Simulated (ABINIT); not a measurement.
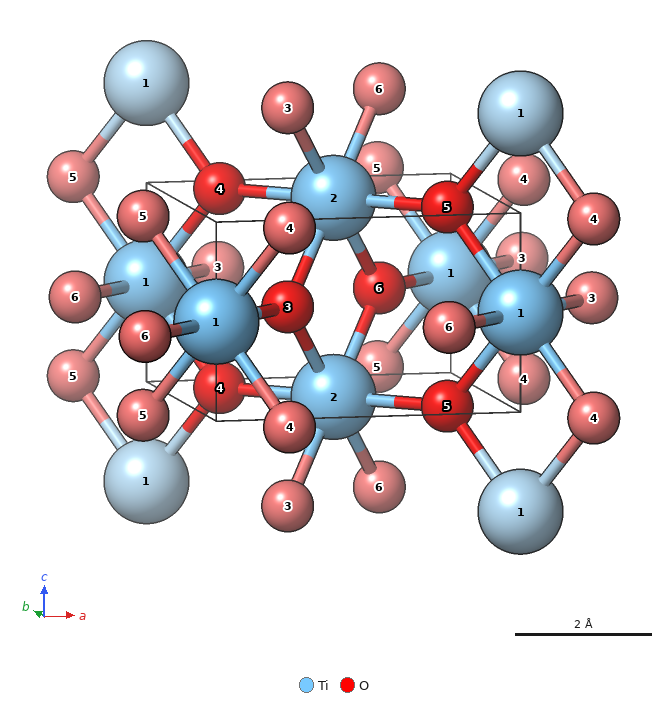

The structure as given in the input (ball-and-stick view of the cell of the calculation, seen slightly off an axis; neighbours outside the cell are drawn fainter; atoms are numbered from 1 in the order of the input).

## Single-point calculation, with input and output: TiO2

The run: single-point calculation of TiO2 (P4₂/mnm, 6 atoms in the cell). Method and program: Kohn-Sham DFT of a periodic cell, PBE, JTH PAW PBE v2.0, no spin polarisation (ABINIT 10.8.3).

The structure derives from a Materials Project entry.

Input:
```
pp_dirpath "./"
pseudos "Ti.GGA_PBE-JTH.xml, O.GGA_PBE-JTH.xml"

acell 3*1.0 Angstrom
rprim
     4.5998373239     0.0000000000     0.0000000000
     0.0000000000     4.5998373239     0.0000000000
     0.0000000000     0.0000000000     2.9592135600
ntypat 2
znucl 22 8
natom 6
typat 1 1 2 2 2 2
xred
     0.0000000000     0.0000000000     0.5000000000
     0.5000000000     0.5000000000     0.0000000000
     0.3043213200     0.3043213200     0.5000000000
     0.1956786800     0.8043213200     0.0000000000
     0.8043213200     0.1956786800     0.0000000000
     0.6956786800     0.6956786800     0.5000000000

ecut 23.0
pawecutdg 45.0
pawxcdev 0

kptopt 1
ngkpt 6 6 9
nshiftk 1
shiftk 0.0 0.0 0.0

ixc 11

nband 29
occopt 3
tsmear 0.05 eV

nstep 100
tolvrs 1.0e-9

iomode 3
prtwf 0
prteig 0
prtebands 0
prtden 1
prtvha 1
prtvclmb 1
prtpot 1
```

Hardware: 1 thread of Arm Neoverse V2, 24 GiB of memory available, shared host.

Command:
```bash
abinit run.abi > log 2>&1
```

What the program printed:
```
.Version 10.8.3 of ABINIT
 Symmetries : space group P4_2/m n m (#136); Bravais tP (primitive tetrag.)
================================================================================
 Values of the parameters that define the memory need of the present run
     intxc =       0    ionmov =       0      iscf =      17    lmnmax =      18
     lnmax =       6     mgfft =      40  mpssoang =       3    mqgrid =    3001
     natom =       6  nloc_mem =       2    nspden =       1   nspinor =       1
    nsppol =       1      nsym =      16    n1xccc =       1    ntypat =       2
    occopt =       3   xclevel =       2
       mpw =        2256          nfft =       43200          nkpt =          50
 PAW method is used; the additional fine FFT grid is defined by:
   mgfftf=        54    nfftf =    104976
================================================================================
================================================================================

--------------------------------------------------------------------------------
------------- Echo of variables that govern the present computation ------------
--------------------------------------------------------------------------------
 -outvars: echo values of preprocessed input variables --------
            acell      1.8897261259E+00  1.8897261259E+00  1.8897261259E+00 Bohr
              amu      4.78800000E+01  1.59994000E+01
             ecut      2.30000000E+01 Hartree
              ixc          11
         kptrlatt        6    0    0      0    6    0      0    0    9
          kptrlen      5.03289286E+01
            natom           6
            nband          29
            ngfft          40      40      27
          ngfftdg          54      54      36
             nkpt          50
            nstep         100
             nsym          16
           ntypat           2
           occopt           3
        pawecutdg      4.50000000E+01 Hartree
         pawxcdev           0
        prtebands           0
           prteig           0
           prtpot           1
         prtvclmb           1
           prtvha           1
            prtwf           0
            rprim      4.5998373239E+00  0.0000000000E+00  0.0000000000E+00
                       0.0000000000E+00  4.5998373239E+00  0.0000000000E+00
                       0.0000000000E+00  0.0000000000E+00  2.9592135600E+00
          spgroup         136
           tolvrs      1.00000000E-09
           tsmear      1.83746611E-03 Hartree
            typat      1  1  2  2  2  2
           useylm           1
           xangst      0.0000000000E+00  0.0000000000E+00  1.4796067800E+00
                       2.2999186620E+00  2.2999186620E+00  0.0000000000E+00
                       1.3998285662E+00  1.3998285662E+00  1.4796067800E+00
                       9.0009009576E-01  3.6997472281E+00  0.0000000000E+00
                       3.6997472281E+00  9.0009009576E-01  0.0000000000E+00
                       3.2000087577E+00  3.2000087577E+00  1.4796067800E+00
            xcart      0.0000000000E+00  0.0000000000E+00  2.7960515882E+00
                       4.3462163829E+00  4.3462163829E+00  0.0000000000E+00
                       2.6452926133E+00  2.6452926133E+00  2.7960515882E+00
                       1.7009237696E+00  6.9915089963E+00  0.0000000000E+00
                       6.9915089963E+00  1.7009237696E+00  0.0000000000E+00
                       6.0471401526E+00  6.0471401526E+00  2.7960515882E+00
             xred      0.0000000000E+00  0.0000000000E+00  5.0000000000E-01
                       5.0000000000E-01  5.0000000000E-01  0.0000000000E+00
                       3.0432132000E-01  3.0432132000E-01  5.0000000000E-01
                       1.9567868000E-01  8.0432132000E-01  0.0000000000E+00
                       8.0432132000E-01  1.9567868000E-01  0.0000000000E+00
                       6.9567868000E-01  6.9567868000E-01  5.0000000000E-01
            znucl       22.00000    8.00000

================================================================================

 chkinp: Checking input parameters for consistency.

================================================================================
== DATASET  1 ==================================================================

--- !DatasetInfo
iteration_state: {dtset: 1, }
dimensions: {natom: 6, nkpt: 50, mband: 29, nsppol: 1, nspinor: 1, nspden: 1, mpw: 2256, }
cutoff_energies: {ecut:  23.0, pawecutdg:  45.0, }
electrons: {nelect:   4.80000000E+01, charge:   0.00000000E+00, occopt:   3.00000000E+00, tsmear:   1.83746611E-03, }
meta: {optdriver: 0, ionmov: 0, optcell: 0, iscf: 17, paral_kgb: 0, }
...

 Exchange-correlation functional for the present dataset will be:
  GGA: Perdew-Burke-Ernzerhof functional - ixc=11
  J.P.Perdew, K.Burke, M.Ernzerhof, PRL 77, 3865 (1996)

 Real(R)+Recip(G) space primitive vectors, cartesian coordinates (Bohr,Bohr^-1):
 R(1)=  8.6924328  0.0000000  0.0000000  G(1)=  0.1150426  0.0000000  0.0000000
 R(2)=  0.0000000  8.6924328  0.0000000  G(2)=  0.0000000  0.1150426  0.0000000
 R(3)=  0.0000000  0.0000000  5.5921032  G(3)=  0.0000000  0.0000000  0.1788236
 Unit cell volume ucvol=  4.2253030E+02 bohr^3
 Angles (23,13,12)=  9.00000000E+01  9.00000000E+01  9.00000000E+01 degrees

 Coarse grid specifications (used for wave-functions):

 getcut: wavevector=  0.0000  0.0000  0.0000  ngfft=  40  40  27
         ecut(hartree)=     23.000   => boxcut(ratio)=   2.13152

 Fine grid specifications (used for densities):

 getcut: wavevector=  0.0000  0.0000  0.0000  ngfft=  54  54  36
         ecut(hartree)=     45.000   => boxcut(ratio)=   2.05722

--- Pseudopotential description ------------------------------------------------
- pspini: atom type   1  psp file is ./Ti.GGA_PBE-JTH.xml
 Pseudopotential format is: paw10
 basis_size (lnmax)=  6 (lmn_size= 18), orbitals=   0   0   1   1   2   2
 Spheres core radius: rc_sph= 2.30802695
 Shapefunction is BESSEL type: shapef(r,l)=aa(1,l)*jl(q(1,l)*r)+aa(2,l)*jl(q(2,l)*r)
 Radius for shape functions =  2.01037111
 Compensation charge density is not taken into account in XC energy/potential

- pspini: atom type   2  psp file is ./O.GGA_PBE-JTH.xml
 Pseudopotential format is: paw10
 basis_size (lnmax)=  4 (lmn_size=  8), orbitals=   0   0   1   1
 Spheres core radius: rc_sph= 1.41465230
 Shapefunction is SIN type: shapef(r)=[sin(pi*r/rshp)/(pi*r/rshp)]**2
 Radius for shape functions =  1.20231231
 Compensation charge density is not taken into account in XC energy/potential

   3.32921600E+03                                ecore*ucvol(ha*bohr**3)
--------------------------------------------------------------------------------

================================================================================

--- !BeginCycle
iteration_state: {dtset: 1, }
solver: {iscf: 17, nstep: 100, nline: 4, wfoptalg: 10, }
tolerances: {tolvrs: 1.00E-09, }
...

     iter   Etot(hartree)      deltaE(h)  residm     nres2
 ETOT  1  -179.17678345289    -1.792E+02 5.215E+00 2.406E+01
 ETOT  2  -182.38524656565    -3.208E+00 1.205E-01 4.423E+01
 ETOT  3  -182.81910878254    -4.339E-01 1.341E-01 1.772E+02
 ETOT  4  -182.49530134635     3.238E-01 3.817E-02 8.681E+01
 ETOT  5  -182.26796377637     2.273E-01 8.198E-02 2.335E+01
 ETOT  6  -182.26509431192     2.869E-03 4.940E-02 5.787E+00
 ETOT  7  -182.28067313533    -1.558E-02 2.633E-03 1.451E+01
 ETOT  8  -182.26851129652     1.216E-02 2.027E-03 7.908E+00
 ETOT  9  -182.25356030861     1.495E-02 2.765E-03 1.354E-01
 ETOT 10  -182.25466902493    -1.109E-03 1.374E-03 1.520E-01
 ETOT 11  -182.25471477065    -4.575E-05 2.726E-04 1.042E-01
 ETOT 12  -182.25452287705     1.919E-04 5.372E-04 1.003E-03
 ETOT 13  -182.25453127338    -8.396E-06 4.160E-05 7.186E-04
 ETOT 14  -182.25453131548    -4.209E-08 6.381E-05 1.118E-04
 ETOT 15  -182.25453117074     1.447E-07 2.864E-05 1.081E-05
 ETOT 16  -182.25453117221    -1.470E-09 1.881E-05 1.361E-06
 ETOT 17  -182.25453117378    -1.568E-09 2.407E-05 2.399E-07
 ETOT 18  -182.25453117349     2.863E-10 2.407E-05 2.328E-08
 ETOT 19  -182.25453117347     2.120E-11 1.048E-04 9.792E-10

 At SCF step   19       nres2   =  9.79E-10 < tolvrs=  1.00E-09 =>converged.

 Cartesian components of stress tensor (hartree/bohr^3)
  sigma(1 1)= -1.57746775E-04  sigma(3 2)=  0.00000000E+00
  sigma(2 2)= -1.57746775E-04  sigma(3 1)=  0.00000000E+00
  sigma(3 3)= -1.39418470E-04  sigma(2 1)=  0.00000000E+00

--- !ResultsGS
iteration_state: {dtset: 1, }
comment   : Summary of ground state results
lattice_vectors:
- [  8.6924328,   0.0000000,   0.0000000, ]
- [  0.0000000,   8.6924328,   0.0000000, ]
- [  0.0000000,   0.0000000,   5.5921032, ]
lattice_lengths: [   8.69243,    8.69243,    5.59210, ]
lattice_angles: [ 90.000,  90.000,  90.000, ] # degrees, (23, 13, 12)
lattice_volume:   4.2253030E+02
convergence: {deltae:  2.120E-11, res2:  9.792E-10, residm:  1.048E-04, diffor: null, }
etotal    :  -1.82254531E+02
entropy   :   0.00000000E+00
fermie    :   2.08273899E-01
cartesian_stress_tensor: # hartree/bohr^3
- [ -1.57746775E-04,   0.00000000E+00,   0.00000000E+00, ]
- [  0.00000000E+00,  -1.57746775E-04,   0.00000000E+00, ]
- [  0.00000000E+00,   0.00000000E+00,  -1.39418470E-04, ]
pressure_GPa:   4.4613E+00
xred      :
- [  0.0000E+00,   0.0000E+00,   5.0000E-01, Ti]
- [  5.0000E-01,   5.0000E-01,   0.0000E+00, Ti]
- [  3.0432E-01,   3.0432E-01,   5.0000E-01,  O]
- [  1.9568E-01,   8.0432E-01,   0.0000E+00,  O]
- [  8.0432E-01,   1.9568E-01,   0.0000E+00,  O]
- [  6.9568E-01,   6.9568E-01,   5.0000E-01,  O]
cartesian_forces: # hartree/bohr
- [ -2.25875453E-21,  -2.25875453E-21,  -0.00000000E+00, ]
- [ -2.25875453E-21,  -2.25875453E-21,  -0.00000000E+00, ]
- [ -9.14095993E-05,  -9.14095993E-05,  -0.00000000E+00, ]
- [  9.14095993E-05,  -9.14095993E-05,  -0.00000000E+00, ]
- [ -9.14095993E-05,   9.14095993E-05,  -0.00000000E+00, ]
- [  9.14095993E-05,   9.14095993E-05,  -0.00000000E+00, ]
force_length_stats: {min:   3.19436128E-21, max:   1.29272695E-04, mean:   8.61817967E-05, }
...

 Integrated electronic density in atomic spheres:
 ------------------------------------------------
 Atom  Sphere_radius  Integrated_density
    1        2.30803         10.32767943
    2        2.30803         10.32767943
    3        1.41465          4.59489017
    4        1.41465          4.59489017
    5        1.41465          4.59489017
    6        1.41465          4.59489017

================================================================================

 ----iterations are completed or convergence reached----

 Mean square residual over all n,k,spin=   88.775E-09; max=  10.484E-05
 reduced coordinates (array xred) for    6 atoms
       0.000000000000      0.000000000000      0.500000000000
       0.500000000000      0.500000000000      0.000000000000
       0.304321320000      0.304321320000      0.500000000000
       0.195678680000      0.804321320000      0.000000000000
       0.804321320000      0.195678680000      0.000000000000
       0.695678680000      0.695678680000      0.500000000000
 rms dE/dt=  5.2971E-04; max dE/dt=  7.9457E-04; dE/dt below (all hartree)
    1       0.000000000000      0.000000000000      0.000000000000
    2       0.000000000000      0.000000000000      0.000000000000
    3       0.000794571796      0.000794571796      0.000000000000
    4      -0.000794571796      0.000794571796      0.000000000000
    5       0.000794571796     -0.000794571796      0.000000000000
    6      -0.000794571796     -0.000794571796      0.000000000000

 cartesian coordinates (angstrom) at end:
    1      0.00000000000000     0.00000000000000     1.47960678000000
    2      2.29991866195000     2.29991866195000     0.00000000000000
    3      1.39982856619452     1.39982856619452     1.47960678000000
    4      0.90009009575548     3.69974722814452     0.00000000000000
    5      3.69974722814452     0.90009009575548     0.00000000000000
    6      3.20000875770548     3.20000875770548     1.47960678000000

 cartesian forces (hartree/bohr) at end:
    1     -0.00000000000000    -0.00000000000000    -0.00000000000000
    2     -0.00000000000000    -0.00000000000000    -0.00000000000000
    3     -0.00009140959931    -0.00009140959931    -0.00000000000000
    4      0.00009140959931    -0.00009140959931    -0.00000000000000
    5     -0.00009140959931     0.00009140959931    -0.00000000000000
    6      0.00009140959931     0.00009140959931    -0.00000000000000
 frms,max,avg= 6.0939733E-05 9.1409599E-05   0.000E+00  0.000E+00  0.000E+00 h/b

 cartesian forces (eV/Angstrom) at end:
    1     -0.00000000000000    -0.00000000000000    -0.00000000000000
    2     -0.00000000000000    -0.00000000000000    -0.00000000000000
    3     -0.00470047058673    -0.00470047058673    -0.00000000000000
    4      0.00470047058673    -0.00470047058673    -0.00000000000000
    5     -0.00470047058673     0.00470047058673    -0.00000000000000
    6      0.00470047058673     0.00470047058673    -0.00000000000000
 frms,max,avg= 3.1336471E-03 4.7004706E-03   0.000E+00  0.000E+00  0.000E+00 e/A
 length scales=  1.889726125908  1.889726125908  1.889726125908 bohr
              =  1.000000000000  1.000000000000  1.000000000000 angstroms
 Fermi (or HOMO) energy (hartree) =   0.20827   Average Vxc (hartree)=  -0.40706
 Eigenvalues (hartree) for nkpt=  50  k points:
 kpt#   1, nband= 29, wtk=  0.00309, kpt=  0.0000  0.0000  0.0000 (reduced coord)
  -1.91542   -1.91478   -1.04506   -1.04506   -1.03902   -1.03902   -1.03745   -1.03624
  -0.49407   -0.45134   -0.42425   -0.42425   -0.03652   -0.02107   -0.00533    0.03517
   0.03517    0.08153    0.08153    0.10255    0.14931    0.15847    0.15847    0.17503
   0.24334    0.25392    0.26308    0.26670    0.26670
      occupation numbers for kpt#   1
   2.00000    2.00000    2.00000    2.00000    2.00000    2.00000    2.00000    2.00000
   2.00000    2.00000    2.00000    2.00000    2.00000    2.00000    2.00000    2.00000
   2.00000    2.00000    2.00000    2.00000    2.00000    2.00000    2.00000    2.00000
   0.00000    0.00000    0.00000    0.00000    0.00000
 prteigrs : prtvol=0 or 1, do not print more k-points.

--- !EnergyTerms
iteration_state     : {dtset: 1, }
comment             : Components of total free energy in Hartree
kinetic             :  4.57919822419766E+01
hartree             :  4.17830412748184E+01
xc                  : -1.84106036588787E+01
Ewald energy        : -1.32043813524104E+02
psp_core            :  7.87923614760158E+00
local_psp           : -1.31208561020957E+02
PAW spherical_terms :  3.95420465463045E+00
internal            : -1.82254513884913E+02
'-kT*entropy'       : -1.67147378314107E-11
total_energy        : -1.82254513884929E+02
total_energy_eV     : -4.95939797239632E+03
...

--- !EnergyTermsDC
iteration_state     : {dtset: 1, }
comment             : '"Double-counting" decomposition of free energy'
band_energy         : -2.20942698692560E+01
Ewald energy        : -1.32043813524104E+02
psp_core            :  7.87923614760158E+00
xc_dc               : -3.74589909887394E+01
PAW spherical_terms :  1.46330706104695E+00
internal            : -1.82254531173451E+02
'-kT*entropy'       : -1.67147378314107E-11
total_energy_dc     : -1.82254531173468E+02
total_energy_dc_eV  : -4.95939844284142E+03
...

--- !EnergyTermsWithPAWCore
iteration_state     : {dtset: 1, }
comment             : 'Components of total free energy, including PAW core contributions'
Total energy        : -2.00902300919291E+03
Total energy DC     : -2.00902302648144E+03
Total energy (eV)   : -5.46683010802112E+04
Total energy DC (eV): -5.46683015506563E+04
...

 Cartesian components of stress tensor (hartree/bohr^3)
  sigma(1 1)= -1.57746775E-04  sigma(3 2)=  0.00000000E+00
  sigma(2 2)= -1.57746775E-04  sigma(3 1)=  0.00000000E+00
  sigma(3 3)= -1.39418470E-04  sigma(2 1)=  0.00000000E+00

-Cartesian components of stress tensor (GPa)         [Pressure=  4.4613E+00 GPa]
- sigma(1 1)= -4.64107036E+00  sigma(3 2)=  0.00000000E+00
- sigma(2 2)= -4.64107036E+00  sigma(3 1)=  0.00000000E+00
- sigma(3 3)= -4.10183299E+00  sigma(2 1)=  0.00000000E+00

== END DATASET(S) ==============================================================
================================================================================

 -outvars: echo values of variables after computation  --------
            acell      1.8897261259E+00  1.8897261259E+00  1.8897261259E+00 Bohr
           etotal     -1.8225453117E+02
            fcart     -2.2587545260E-21 -2.2587545260E-21 -0.0000000000E+00
                      -2.2587545260E-21 -2.2587545260E-21 -0.0000000000E+00
                      -9.1409599307E-05 -9.1409599307E-05 -0.0000000000E+00
                       9.1409599307E-05 -9.1409599307E-05 -0.0000000000E+00
                      -9.1409599307E-05  9.1409599307E-05 -0.0000000000E+00
                       9.1409599307E-05  9.1409599307E-05 -0.0000000000E+00
            rprim      4.5998373239E+00  0.0000000000E+00  0.0000000000E+00
                       0.0000000000E+00  4.5998373239E+00  0.0000000000E+00
                       0.0000000000E+00  0.0000000000E+00  2.9592135600E+00
           strten     -1.5774677508E-04 -1.5774677508E-04 -1.3941846958E-04
                       0.0000000000E+00  0.0000000000E+00  0.0000000000E+00
           xangst      0.0000000000E+00  0.0000000000E+00  1.4796067800E+00
                       2.2999186620E+00  2.2999186620E+00  0.0000000000E+00
                       1.3998285662E+00  1.3998285662E+00  1.4796067800E+00
                       9.0009009576E-01  3.6997472281E+00  0.0000000000E+00
                       3.6997472281E+00  9.0009009576E-01  0.0000000000E+00
                       3.2000087577E+00  3.2000087577E+00  1.4796067800E+00
             xred      0.0000000000E+00  0.0000000000E+00  5.0000000000E-01
                       5.0000000000E-01  5.0000000000E-01  0.0000000000E+00
                       3.0432132000E-01  3.0432132000E-01  5.0000000000E-01
                       1.9567868000E-01  8.0432132000E-01  0.0000000000E+00
                       8.0432132000E-01  1.9567868000E-01  0.0000000000E+00
                       6.9567868000E-01  6.9567868000E-01  5.0000000000E-01
 Calculation completed.
```

Results in brief:

| quantity | value |
| --- | --- |
| outcome | converged |
| space group (tolerance 0.01 Å) | P4₂/mnm (136) |
| electrons treated | 48 |
| free energy | −4959.3984 eV |
| Fermi energy | 5.667 eV |
| gap on the k-point mesh | 1.86 eV |
| pressure | 4.46 GPa |
| largest force (length of the vector) | 0.007 eV/Å |
| wall time | 3.4 min |
| peak memory | 0.22 GiB |
